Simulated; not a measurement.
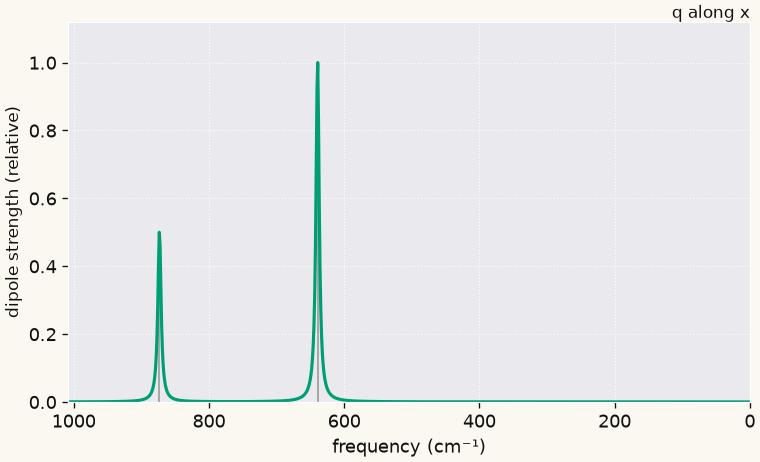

The picture above shows the polar optical modes, transverse and longitudinal, approaching the zone centre along x. Lines are broadened by Lorentzians of 5.8 cm⁻¹ full width; the spectrum is scaled to its strongest line.

Method: optical phonons of an insulator on the approach to the zone centre along x, y and z with the field of polar modes, imaginary frequencies are negative; plane waves with PAW datasets. Level: PBE, no spin polarisation.

Question: For which of these solids was it computed?
A. SnS₂, P-3m1 (No. 164), 24.1 Å³/atom
B. ZrO₂, Fm-3m (No. 225), 11.1 Å³/atom
C. AlN, F-43m (No. 216), 10.6 Å³/atom

Answer: C, AlN: strongest line at 639.4, highest clear line at 873.3 cm⁻¹. The others give: SnS₂, strongest line at 197.1, highest clear line at 295.7 cm⁻¹; ZrO₂, strongest line at 224.4, highest clear line at 636.2 cm⁻¹.

For SnS₂, limits of the calculation: weakly bound, no dispersion correction.

Run times: 3 timed runs behind this (PBE phonon) took 31 s to 7.6 min of wall time each, on one thread of Arm Neoverse V1. The hosts were shared, so the times are rough. The program was a development build.
